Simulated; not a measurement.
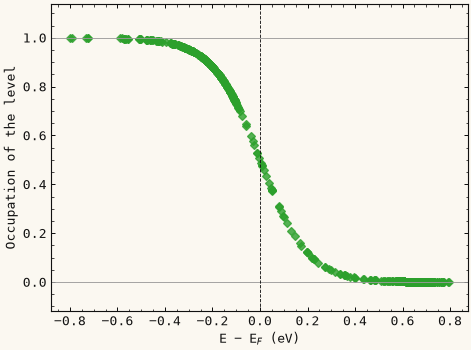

Occupations of the one-electron levels of the k mesh against their energy, from a run on HoAu, space group Pm-3m (No. 221), 2 atoms in the cell, with the program.

### Which smearing scheme was used (Fermi-Dirac, Gaussian, Methfessel-Paxton or cold), and about what width?

Fermi-Dirac smearing with a width of 0.1 eV. The occupations stay between 0 and 1 and have long exponential tails; the slope at the Fermi level is 1/(4 × width).

Run time: the run behind this (2 atoms in its input) took 55 s on one thread of Arm Neoverse V2. The host was shared, and the program was a development build.
